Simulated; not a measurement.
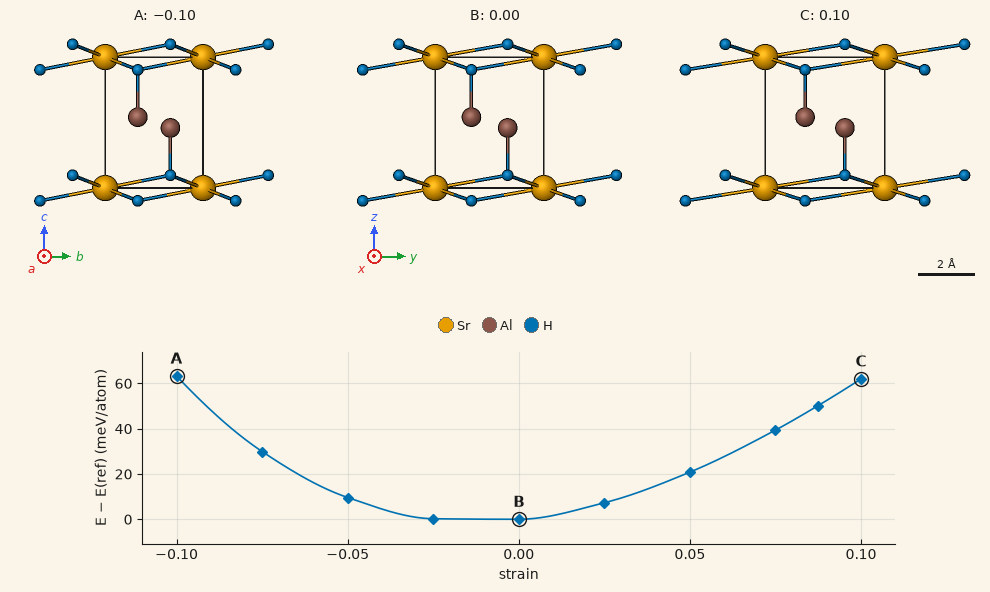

Energy scan for crystalline SrAl2H2 (P-3m1), in which the cell is strained along y alone, with the atoms kept at their fractional coordinates. x, y and z are the Cartesian axes of the input. The lettered frames are marked on the plot. The picture is a ball-and-stick view of the cell of the calculation, seen along the a axis.

Theory: DFT PBEsol, scalar-relativistic, plane waves, PAW. Settings: plane-wave cutoff 420 eV; k-point mesh 12 × 12 × 10; occupations gaussian; smearing width 0.15 eV; no spin polarisation. Energies (free energies at the smearing named) are counted from the cell as listed in its source, which wasn't relaxed.

**What does the scan show?**

Of the computed points the lowest is at the strain 0.00, 0.0 meV/atom. The unrelaxed reference is under a pressure of −1.3 GPa, which tilts the curve. The distortion takes the space group from P-3m1 to C2/m. At the strain −0.10 the cell of the drawing goes b 4.525 → 4.190 Å, γ 120.0° → 122.7°.

Time and hardware: 10 of the runs behind this (PBEsol single point; inputs of 5 atoms) took 16 to 27 s of wall time each (median 24 s), on one thread of Arm Neoverse V1 or Arm Neoverse V2. The hosts were shared with other jobs. The program was a development build.
